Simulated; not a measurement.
# Run report: SnTe, geometry relaxation (part 2 of 2)

Continued. System: SnTe (Fm-3m, 2 atoms in the cell). Method: DFT PBEsol, scalar-relativistic, plane waves, PAW, no spin polarisation; cutoff 420 eV, 10×10×10 k-mesh, Gaussian smearing of 0.01 eV. The structure derives from an entry of the Crystallography Open Database.

Geometry of the input (Å; fractional positions):
```
0.0000  3.1509  3.1509
3.1509  0.0000  3.1509
3.1509  3.1509  0.0000
Sn 0.0000  0.0000  0.0000
Te 0.5000  0.5000  0.5000
```

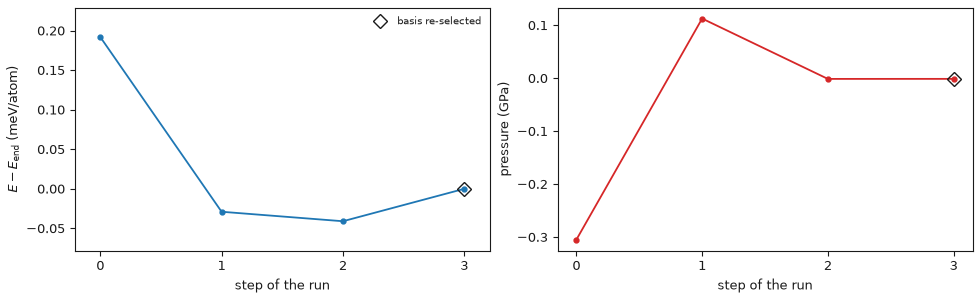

Progress of the relaxation, step by step (the first geometry is step 0 here and step 1 in the log). After 2 geometry steps the energy has fallen by 0.2 meV per atom. All forces vanish by symmetry, so only the cell relaxes. Pressure: −0.30 GPa at the start and 0.00 GPa at the end. No atom moves by more than 0.005 Å relative to the cell. The volume changes by −0.6 %, with a = b = c 6.302 → 6.288 Å (−0.2 %). Distances before and after: Sn1–Te2 3.151 → 3.144 Å. The space group stays Fm-3m (No. 225). A last SCF at the same geometry on a re-selected plane-wave basis shifts the energy by +0.0 meV per atom. (Atoms are counted from 1 in the order of the input.)

```
basis re-selected at this cell: Δ(F+E_penalty+E_count) = +8.207e-5 eV, ΔP = +0.000 GPa vs the last step (what re-selecting the basis moved, of the pressure what is left beyond the Pulay correction that the steps carried, after the strain that the cell walked since its last selection, with what the two solves' SCF thresholds leave and, on support functions, any second-order correction that the steps lacked; it is no measure of the basis error at this ecutwfc). This SCF's stress stands 1.20e-3 GPa from its target on what of the cell is left free (relax.cell.stress_tol is 5.00e-2 GPa) and its largest allowed force component is 1.16e-29 eV/Å (relax.f_tol is 5.00e-3 eV/Å): within both
SCF converged after 8 iterations
Free energy (F): -12851.849120 eV
Harris-Foulkes:  -12851.849120 eV  (|F-HF|=1.82e-12)
Internal energy: -12851.849120 eV  (E = F + TS)
E sigma→0 (E₀):  -12851.849120 eV
Fermi energy:    9.656323 eV
--- Per-component energies (eV) ---
  E_band       = -354.126610
  E_kinetic    = 366.933428
  E_local      = -2146.607886  (includes V_loc(G=0)·N_el)
  E_nonlocal   = -338.804881
  E_hartree    = 1348.182230
  E_xc         = -503.620313
  E_vxc        = -202.045722  (∫ρ·V_xc dr)
  E_paw        = -8646.749425  (= ΣΔE_a)
  E_vpaw       = -729.965853  (= ΣTr[D̂ρ^β])
  E_aug_tail   = -0.000158  (compensation charges beyond the density's cutoff)
  E_ewald      = -2931.841771
  E_core_change = 0.659655  (= ΣΔE_core)
  E_smearing   = -0.000000  (= −TS)
  E_closure    = -0.000000  (closes the sum)
  Σ components = -12851.849120   (vs F -12851.849120, Δ=0.00e0)
--- Forces (eV/Å), atoms counted from 1 ---
  atom   1  Sn    -0.00000000     0.00000000     0.00000000
  atom   2  Te     0.00000000    -0.00000000     0.00000000
  max |Σ_I F_I| component: 2.10e-29 eV/Å
--- Stress (GPa, compression-positive) ---
       -0.001195      -0.000000      -0.000000
       -0.000000      -0.001195       0.000000
       -0.000000       0.000000      -0.001195
  P = ⅓ Tr σ = -0.0012 GPa (-0.012 kbar)
--- Band table (eV; the first three rows and the last of 47) ---
  k-point 0: bands = ["-27.3978", "-27.3978", "-27.3930", "-27.3930", "-27.3930", "-12.1821", "-12.1821", "-12.1753", "-12.1753", "-12.1753", "-3.2426", "4.9377", "7.4806", "7.4806", "7.4806", "12.9773", "12.9773", "12.9773", "14.3586"]
  k-point 1: bands = ["-27.3977", "-27.3977", "-27.3930", "-27.3930", "-27.3930", "-12.1825", "-12.1825", "-12.1751", "-12.1747", "-12.1747", "-3.1571", "4.4453", "7.4946", "7.4946", "7.8332", "12.5037", "12.5037", "12.5179", "14.2748"]
  k-point 2: bands = ["-27.3977", "-27.3977", "-27.3929", "-27.3928", "-27.3928", "-12.1840", "-12.1840", "-12.1748", "-12.1730", "-12.1730", "-2.9098", "3.4541", "7.5440", "7.5440", "8.4182", "11.6218", "11.6218", "11.6629", "14.4196"]
  k-point 46: bands = ["-27.3980", "-27.3973", "-27.3928", "-27.3923", "-27.3917", "-12.1962", "-12.1821", "-12.1742", "-12.1695", "-12.1640", "-1.5545", "2.2885", "4.4882", "5.0346", "8.2935", "11.0506", "13.4785", "14.8693", "15.2595"]
--- Relaxed structure (3 steps of the walk, 3 accepted, 1 SCFs on fresh bases) ---
  F+E_penalty+E_count = -12851.84911971 eV   max|allowed force component| = 1.157e-29 eV/Å   (the final SCF, on the basis selected at the relaxed cell)
  cell:  # Å, volume = 62.1567 Å³
    - [1.3247967285528534e-33, 3.1440243170957336, 3.1440243170957336]
    - [3.1440243170957336, 3.057223219737354e-34, 3.1440243170957336]
    - [3.1440243170957336, 3.1440243170957336, -2.0381488131582366e-34]
  atoms:
    - { symbol: Sn, position: [1.0346534002953548e-36, -7.560928694488772e-37, -1.6315688235480645e-36] }
    - { symbol: Te, position: [0.5, 0.5, 0.5] }
```

## Trajectory as extended XYZ (Å, eV, eV/Å), 4 frames, from step=1 to step=4
```
2
Lattice="0.0000 3.1509 3.1509 3.1509 0.0000 3.1509 3.1509 3.1509 0.0000" Properties=species:S:1:pos:R:3:forces:R:3 step=1 energy=-12851.84874 pressure_GPa=-0.30
Sn    0.0000    0.0000    0.0000    0.0000   0.0000   0.0000
Te    3.1509    3.1509    3.1509    0.0000   0.0000   0.0000
2
Lattice="0.0000 3.1415 3.1415 3.1415 0.0000 3.1415 3.1415 3.1415 0.0000" Properties=species:S:1:pos:R:3:forces:R:3 step=2 energy=-12851.84918 pressure_GPa=0.11
Sn    0.0000    0.0000    0.0000    0.0000   0.0000   0.0000
Te    3.1415    3.1415    3.1415    0.0000   0.0000   0.0000
2
Lattice="0.0000 3.1440 3.1440 3.1440 0.0000 3.1440 3.1440 3.1440 0.0000" Properties=species:S:1:pos:R:3:forces:R:3 step=3 energy=-12851.84920 pressure_GPa=-0.00
Sn    0.0000    0.0000    0.0000    0.0000   0.0000   0.0000
Te    3.1440    3.1440    3.1440    0.0000   0.0000   0.0000
2
Lattice="0.0000 3.1440 3.1440 3.1440 0.0000 3.1440 3.1440 3.1440 0.0000" Properties=species:S:1:pos:R:3:forces:R:3 step=4 energy=-12851.84912 pressure_GPa=-0.00
Sn    0.0000    0.0000    0.0000    0.0000   0.0000   0.0000
Te    3.1440    3.1440    3.1440    0.0000   0.0000   0.0000
```

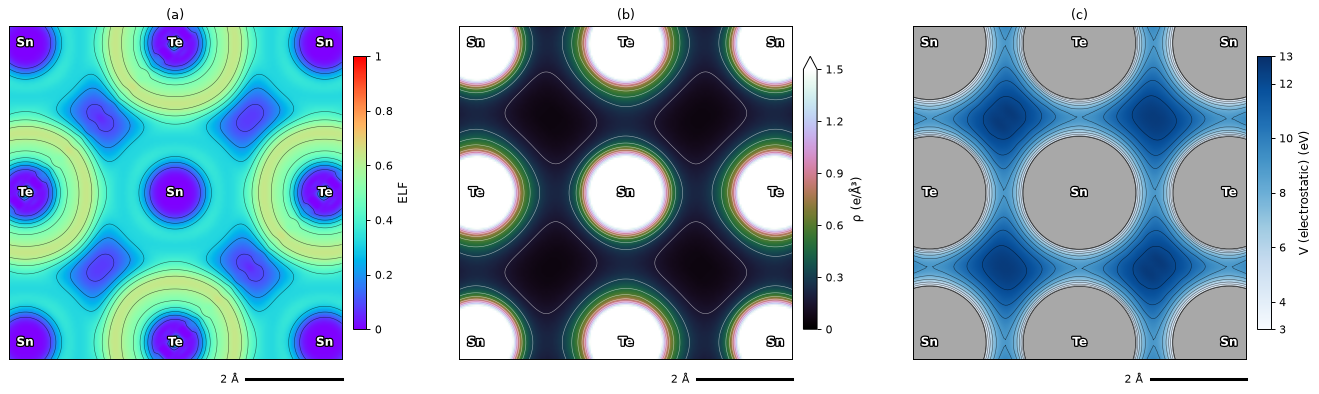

(a) electron localisation function; (b) valence pseudo-density; (c) electrostatic potential energy of an electron on the (010) plane of the conventional cell. Grey discs, where drawn, cover atomic cores. Atoms in the plane: Sn and Te. Sn–Te (3.14 Å): the density is about 0.23 e/Å³ at the midpoint; the ELF peaks at about 0.65 in the valence shell of Te, 1.3 Å from its nucleus, and drops to about 0.35 between the two atoms. Away from the nuclei the density in this plane falls to 0.05 e/Å³ at its lowest. Outside the cores the potential energy rises away from the atoms and is highest about 2.1 Å from the nearest atoms; outside the discs it spans about 9 eV, and its zero is arbitrary. The fields are those of the smooth PAW valence density.

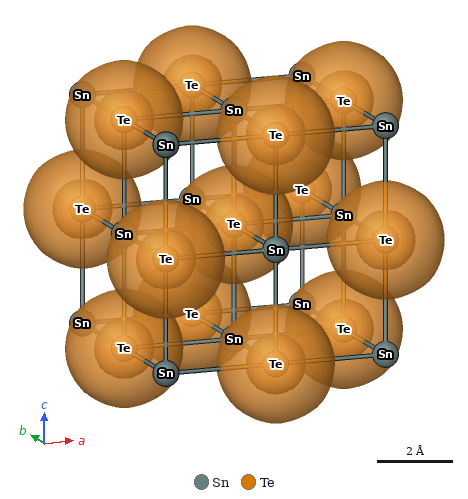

Isosurface of the ELF at 0.45 (orange), seen slightly off an axis. Core shells and regions of very low density are left out. Sticks mark near contacts. The outline is the cell set on symmetry axes. Values along some short contacts: Sn–Te (3.14 Å): the ELF peaks at about 0.65 in the valence shell of Te, 1.3 Å from its nucleus, and drops to about 0.35 between the two atoms.

## Results in brief

| quantity | value |
| --- | --- |
| outcome | converged |
| space group (tolerance 0.01 Å) | Fm-3m (225) |
| electrons treated | 30 |
| free energy | −12851.8491 eV |
| Fermi energy | 9.656 eV |
| gap on the k-point mesh | 0.16 eV |
| pressure | 0.00 GPa |
| final volume | 62.16 Å³ |
| largest force (length of the vector) at the end | under 0.001 eV/Å |
| final cell | a = 4.446 Å, b = 4.446 Å, c = 4.446 Å, α = 60.00°, β = 60.00°, γ = 60.00° |
| wall time | 8.9 s (CPU time 17 s) |
| peak memory | 0.38 GiB |

Hardware used: 2 threads of Arm Neoverse V1. The host was shared with other jobs. The program was a development build.
